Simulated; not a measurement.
Cell and atoms:

```
CELL_PARAMETERS angstrom
3.20567 0.00000 0.00000
-1.60284 2.77620 0.00000
0.00000 0.00000 12.95920
ATOMIC_POSITIONS crystal
W 0.66667 0.33333 0.75000
W 0.33333 0.66667 0.25000
Se 0.33333 0.66667 0.88097
Se 0.66667 0.33333 0.38097
Se 0.33333 0.66667 0.61903
Se 0.66667 0.33333 0.11903
```

Q: Give a crystallographic description of this input.

A: The solid is WSe₂. Space group: P6_3/mmc (No. 194). Lattice: primitive hexagonal. The structure is of the kind named 2H molybdenite (MoS₂) type. Atoms per cell: 6 (2 W, 4 Se). The coordination shell of W holds six Se in a trigonal prismatic arrangement at 2.51 Å. About every Se there are three W in a trigonal pyramidal arrangement at 2.51 Å. Some metal-metal contacts may not be counted. The contacts within bonding distance build WSe2 layers parallel to (001).

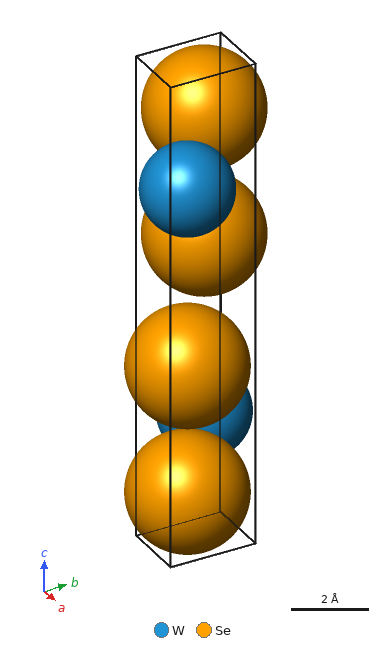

Drawn in the space-filling manner and seen slightly off an axis. Thin lines show the conventional unit cell, with boundary atoms drawn in all their periodic places.

Origin of the cell: a structure listed in the Materials Project. Later steps of the study changed the cell or its atoms. A calculation with the program used it as input.

Time and hardware: the run behind this (6 atoms in its input, 2 SCF iterations) took 36 s on one thread of Arm Neoverse V1, with a peak memory of 0.47 GiB. Launch command: `dft run input.yaml --threads 1 --pin off --max-ram 2560MiB --backend cpu --events-out ev --progress --plain --runs-dir out`. The host was shared, so the time is rough. The program was a development build.
